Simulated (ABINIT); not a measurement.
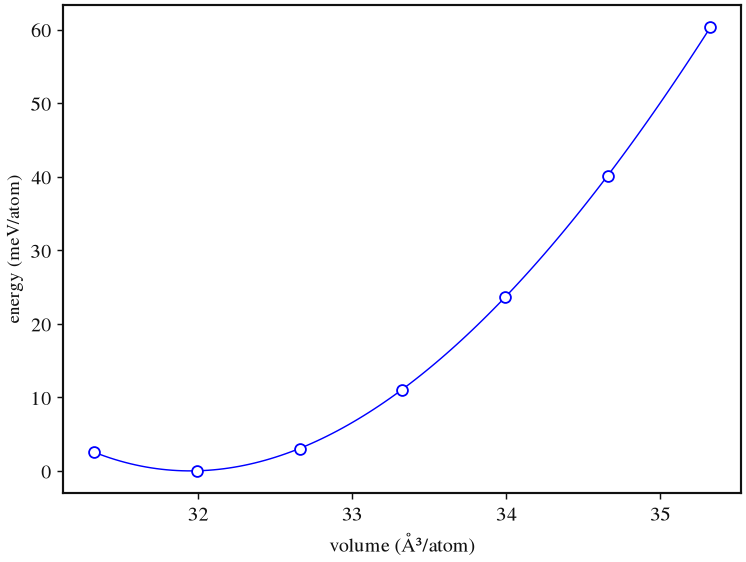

The plot gives the computed energy against volume for LaTe, space group Fm-3m (No. 225).

The given structure:
```xyz
2
Lattice="0.0000 3.2180 3.2180 3.2180 0.0000 3.2180 3.2180 3.2180 0.0000" Properties=species:S:1:pos:R:3 pbc="T T T"
La    0.0000    0.0000    0.0000
Te    3.2180    3.2180    3.2180
```

Computed with ABINIT 10.8.3: plane-wave DFT, no spin polarisation; energies at scaled volumes of the given cell, shape and fractions fixed, counted from the fit's minimum, third-order Birch-Murnaghan fit. Level: LDA.

| setting | value |
| --- | --- |
| k mesh | 7×7×7 |
| occupations | Fermi–Dirac |
| smearing width | 0.05 eV |
| potentials | JTH PAW LDA v2.0 |
| wave cutoff | 544.2 eV |
| program settings | ecut fine grid 1088.46 eV |

This calculation gives: equilibrium volume 31.95 Å³/atom and bulk modulus 64.5 GPa.

Now Te is replaced by Sb on all its sites, which gives LaSb in the same structure. Predict the effect.

The equilibrium volume rises from 31.95 to 32.84 Å³/atom (+2.8 %) and the bulk modulus falls from 64.5 to 61.5 GPa (−4.7 %).

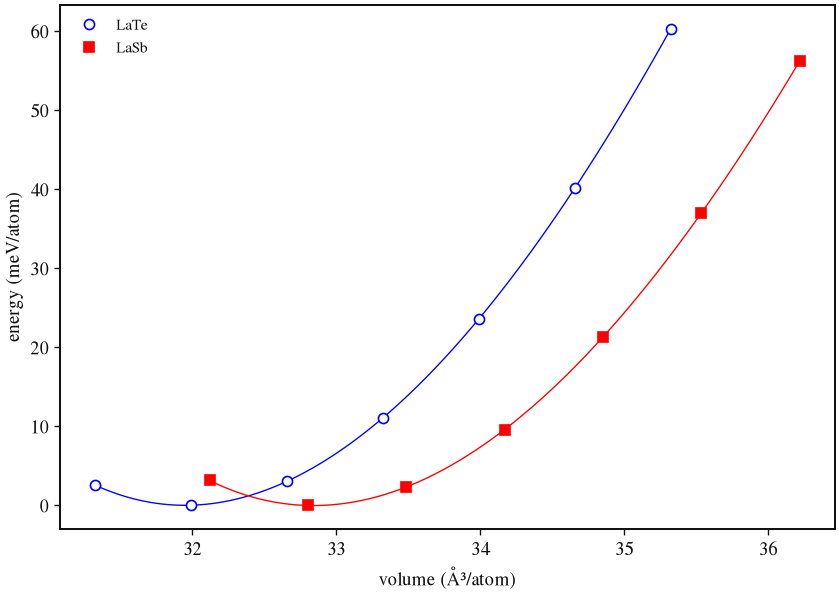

The two results together.

For both, limits of the calculation: cutoff too low for stress; pressures at fixed basis lie under the slope of the energies.

V0 and the bulk modulus come from third-order Birch–Murnaghan fits.

Time and hardware: of two timed runs behind this (LDA equation of state; inputs of 2 atoms), the shorter took 2.3 min of wall time and the longer 3.1 min, on one thread of Arm Neoverse V1. Launch command: `abinit run.abi > log 2>&1`. The hosts were shared, so the times are rough.
